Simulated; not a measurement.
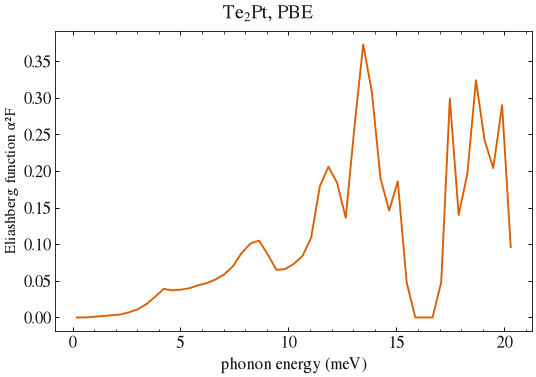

Plotted: Eliashberg function α²F against phonon energy for Te₂Pt, space group P-3m1 (No. 164).

Structure:
```
CELL_PARAMETERS angstrom
4.08791 0.00000 0.00000
-2.04395 3.54023 0.00000
0.00000 0.00000 5.40277
ATOMIC_POSITIONS crystal
Te 0.33333 0.66667 0.25232
Te 0.66667 0.33333 0.74768
Pt 0.00000 0.00000 0.00000
```

How it was computed, with an electronic-structure code: plane-wave density functional theory, PAW datasets, Methfessel-Paxton smearing 0.2 eV: Eliashberg function alpha2F from a displaced supercell, averaged over each step of the axis. Level: PBE, no spin polarisation.

PAW set soft_2; wave cutoff 420 eV; k mesh 10×10×6; supercell (2, 2, 2); fine mesh 20×20×12.

Where are the peaks of the Eliashberg function, and where does it end?

The strongest peak lies near 13.5 meV, with others near 17.5, 18.7 and 19.9 meV; the spectrum ends near 20.5 meV.

Limits of the calculation: no spin-orbit coupling, which matters for these elements; not converged in the fine mesh; small supercell, couplings not converged in it.

Cost: the PBE phonon run behind this needed 3.2 min (wall time) on 8 threads of Intel Xeon Platinum 8488C (Sapphire Rapids), with a peak memory of 6.9 GiB. Launch command: `dft run input.yaml --threads 8 --pin off --max-ram 15360MiB --backend cpu --events-out ev --progress --plain --runs-dir out`. The host was shared, and the program was a development build.
